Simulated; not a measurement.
# Single-point calculation of K

System: K (P6₃/mmc, 4 atoms in the cell).
Method: DFT PBE+D3(BJ), scalar-relativistic, plane waves, PAW, no spin polarisation.

The structure derives from a Materials Project entry. It belongs to a series of runs on one base structure; here: strain along c alone, the other axes held, atoms relaxed: +2.0 %. Figures and captions count atoms from 1; the log counts them from 0 in places.

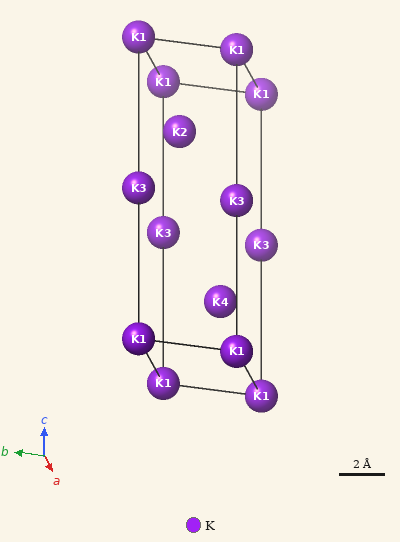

The input geometry (ball-and-stick view of the cell of the calculation, seen at an oblique angle; atoms are numbered from 1 in the order of the input).

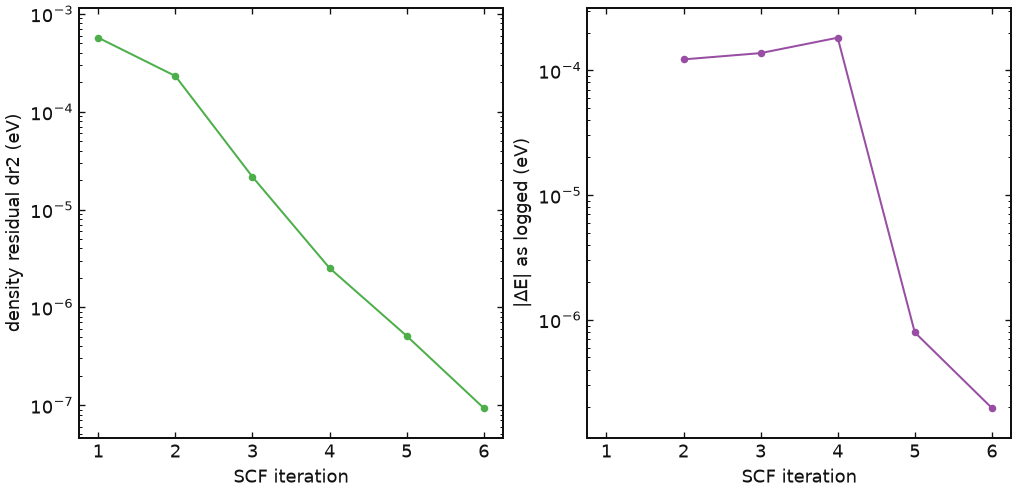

Convergence of the self-consistent field: density residual dr2 and size of the energy change against the SCF iteration. The residual falls at every step.

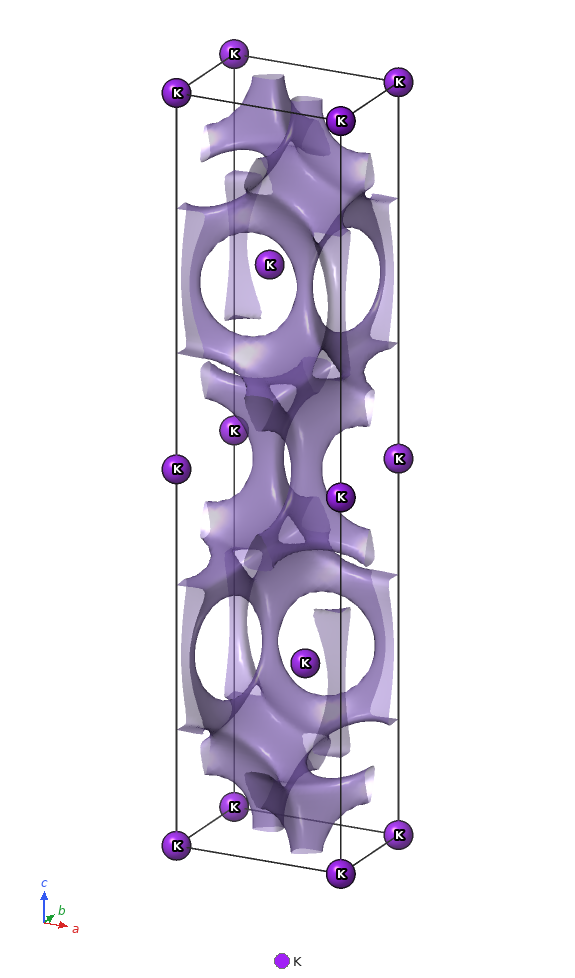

Isosurface of the ELF at 0.4 (purple), seen slightly off an axis. Only the valence region is drawn (cores and ρ < 0.01 e/Å³ removed). Sticks mark near contacts. The outline is the cell set on symmetry axes. Profiles from the grid: The plotted fields are those of the smooth pseudo-waves, so they aren't physical inside the PAW spheres.

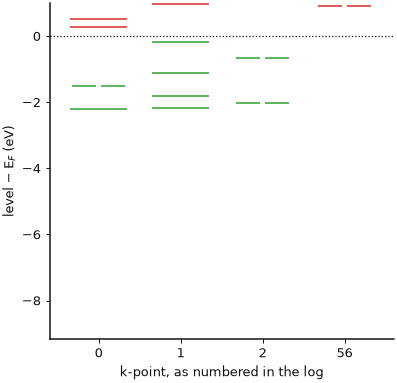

Kohn–Sham levels near the Fermi level (dotted) at the few k-points that the log prints; levels within 0.02 eV of each other stand side by side. The system is metallic on the full mesh.

These pictures come from the run below.

**The input**
```yaml
crystal:
  lattice:
    - [4.6146036413, 0.0, 0.0]
    - [-2.3073018206, 3.9963639817, 0.0]
    - [0.0, 0.0, 15.312419855]
  atoms:
    - { symbol: K, position: [0.0, 0.0, 0.0] }
    - { symbol: K, position: [0.3333333333, 0.6666666667, 0.75] }
    - { symbol: K, position: [0.0, 0.0, 0.5] }
    - { symbol: K, position: [0.6666666667, 0.3333333333, 0.25] }
basis:
  ecutwfc: 420
kpoints:
  mp_grid: { grid: [12, 12, 4] }
hamiltonian:
  xc: pbe
  dispersion: d3bj
scf:
  occupations: { method: gaussian, width: 0.1 }
output:
  forces: true
  stress: true
  eigenvalues: true
  write_density: true
  write_potential: true
  elf: true
  volumetric_format: npy
```

Launched with:
```bash
dft run input.yaml --threads 1 --pin off --max-ram 2560MiB --backend cpu --events-out ev --progress --plain --runs-dir out
```

**Output**
```
Engine: dft, x86_64-unknown-linux-gnu
Pseudopotentials: kind: paw
Pseudopotential: K, paw, valence charge 9, recommended cutoff 420 eV (normal), K.paw
Functional definition: PBE
  parameter kappa = 0.804
  parameter beta = 0.06672455060314922
  exchange = pbe_x(kappa = kappa, mu = beta*pi^2/3)
  correlation = pbe_c(beta = beta)
Crystal: 4 atoms, lattice volume = 282.386 Å³
Basis set: ecut = 420 eV, 5553 PW (Γ), exchange–correlation on 64×64×216 points (8 copies of the dense FFT grid, shifted against one another)
Bands: 22, of which v1, the nominal top of the filled ones, is band 18 counted from 1 (17 counted from 0)
Symmetry: 24 space group operations
Space group: P63/mmc (ITA 194), of the structure as read, at distance tolerance 6.6e-5 Å
k-points: 57 of 576
Non-local potential: K, projectors of the file, l = 0: 3, l = 1: 2, l = 2: 2
PAW form: soft (Blöchl's): semilocal exchange-correlation on the pseudo side does not see the compensation charge
PAW one-centre angular grid: K, 110 points (default); XC on 64 Gauss nodes
Initial density: superposition of atomic densities (neutral atoms: chi_scale 0, normalization atom), corrected by the library's trained network
Initial wavefunctions: pseudopotential atomic-orbital guess
Functional: x = pbe(κ = 0.804, μ = 0.2195149727645171), c = pbe(β = 0.06672455060314922)
SCF iter   1: F=—  HF=-6151.610699 eV  |F-HF|=—  |Δ(HF+E_count)|=         —  Δρ=3.65e-4  dr2=5.72e-4  ethr=1.77e-3  ⟨swp⟩=6.3  Hψ=6520  notcnv=0
preconditioner: auto → Kerker (q_TF=auto, 1.936 Å⁻¹)  [metal: Δε(μ)=0.060 eV  Ē_g=1.911 eV  σ=0.100 eV  W_gap=0.31  n_scr=38 (ndim 8)  ℏωp=4.4 eV  f_vac=0.000  D(μ)=2.67/eV (n_scr^D=6)]
SCF iter   2: F=—  HF=-6151.610577 eV  |F-HF|=—  |Δ(HF+E_count)|=   1.22e-4  Δρ=2.12e-4  dr2=2.32e-4  ethr=1.59e-6  ⟨swp⟩=2.4  Hψ=2746  notcnv=0
SCF iter   3: F=—  HF=-6151.610714 eV  |F-HF|=—  |Δ(HF+E_count)|=   1.37e-4  Δρ=6.67e-5  dr2=2.16e-5  ethr=6.43e-7  ⟨swp⟩=2.0  Hψ=2061  notcnv=0
SCF iter   4: F=—  HF=-6151.610896 eV  |F-HF|=—  |Δ(HF+E_count)|=   1.82e-4  Δρ=2.05e-5  dr2=2.52e-6  ethr=6.01e-8  ⟨swp⟩=1.8  Hψ=1366  notcnv=0
SCF iter   5: F=—  HF=-6151.610897 eV  |F-HF|=—  |Δ(HF+E_count)|=   7.94e-7  Δρ=8.91e-6  dr2=5.10e-7  ethr=6.99e-9  ⟨swp⟩=2.4  Hψ=2192  notcnv=0
SCF iter   6: F=-6151.610897 eV  HF=-6151.610897 eV  |F-HF|=4.59e-9  |Δ(HF+E_count)|=   1.97e-7  Δρ=3.64e-6  dr2=9.33e-8  ethr=2.78e-10  ⟨swp⟩=7.6  Hψ=7964  notcnv=0
SCF 1 converged in 6 iterations: F = -6151.610897 eV  dr2 = 9.33e-8
  greatest PAW one-centre occupation: 0.988 electrons in one spin orbital (limit 2), on the K atom at site 0 (counted from 0), in its partial waves of l = 0
SCF converged after 6 iterations
Free energy (F): -6151.610897 eV
Harris-Foulkes:  -6151.610897 eV  (|F-HF|=4.59e-9)
Internal energy: -6151.597539 eV  (E = F + TS)
E sigma→0 (E₀):  -6151.604218 eV
Entropy (-TS):   -0.013358 eV (-3.339 meV/atom)
Fermi energy:    1.932106 eV
--- Per-component energies (eV) ---
  E_band       = -564.526305
  E_kinetic    = 1009.278246
  E_local      = -2981.262828  (includes V_loc(G=0)·N_el)
  E_nonlocal   = 51.863941
  E_hartree    = 1061.897561
  E_xc         = -535.328959
  E_vxc        = -652.554039  (∫ρ·V_xc dr)
  E_paw        = -3127.441477  (= ΣΔE_a)
  E_vpaw       = -115.651619  (= ΣTr[D̂ρ^β])
  E_aug_tail   = -0.000013  (compensation charges beyond the density's cutoff)
  E_ewald      = -1630.132080
  E_disp       = -0.471930  (pairwise vdW)
  E_smearing   = -0.013358  (= −TS)
  E_closure    = 0.000000  (closes the sum)
  Σ components = -6151.610897   (vs F -6151.610897, Δ=0.00e0)
--- Forces (eV/Å), atoms counted from 1 ---
  atom   1  K     -0.00000000    -0.00000000     0.00000000
  atom   2  K     -0.00000000     0.00000000     0.00000000
  atom   3  K      0.00000000    -0.00000000     0.00000000
  atom   4  K      0.00000000    -0.00000000     0.00000000
  max |Σ_I F_I| component: 4.34e-19 eV/Å
--- Stress (GPa, compression-positive) ---
       -0.041451      -0.000000       0.000000
       -0.000000      -0.041451      -0.000000
        0.000000      -0.000000      -0.176839
  P = ⅓ Tr σ = -0.0866 GPa (-0.866 kbar)
--- Band table (eV; the first three rows and the last of 57) ---
  k-point 0: bands = ["-30.1690", "-30.1670", "-30.1668", "-30.1648", "-13.6914", "-13.6551", "-13.6545", "-13.6269", "-13.6269", "-13.6220", "-13.6220", "-13.6220", "-13.6220", "-13.6175", "-13.6172", "-13.6172", "-0.2842", "0.4370", "0.4374", "2.2076", "2.4458", "4.6311"]
  k-point 1: bands = ["-30.1688", "-30.1677", "-30.1661", "-30.1649", "-13.6887", "-13.6689", "-13.6406", "-13.6265", "-13.6265", "-13.6239", "-13.6239", "-13.6204", "-13.6202", "-13.6202", "-13.6175", "-13.6175", "-0.2376", "0.1277", "0.8214", "1.7685", "2.9116", "4.0707"]
  k-point 2: bands = ["-30.1684", "-30.1684", "-30.1654", "-30.1654", "-13.6808", "-13.6808", "-13.6285", "-13.6285", "-13.6254", "-13.6254", "-13.6254", "-13.6254", "-13.6186", "-13.6186", "-13.6186", "-13.6186", "-0.0992", "-0.0992", "1.2700", "1.2700", "3.4900", "3.4900"]
  k-point 56: bands = ["-30.1633", "-30.1633", "-30.1631", "-30.1631", "-13.6766", "-13.6766", "-13.6727", "-13.6727", "-13.6651", "-13.6651", "-13.6615", "-13.6615", "-13.6371", "-13.6371", "-13.6371", "-13.6371", "2.8518", "2.8518", "2.9622", "2.9622", "2.9834", "2.9834"]
```

**Summary**

- outcome: converged
- space group (tolerance 0.01 Å): P6₃/mmc (194)
- electrons treated: 36
- free energy: −6151.6109 eV
- Fermi energy: 1.932 eV
- gap on the k-point mesh: none (metallic)
- pressure: −0.09 GPa
- largest force (length of the vector): under 0.001 eV/Å
- hardware: 1 thread of AMD EPYC (Zen 3), 128 GiB of memory available, shared host
- wall time: 19 s
- peak memory: 0.61 GiB
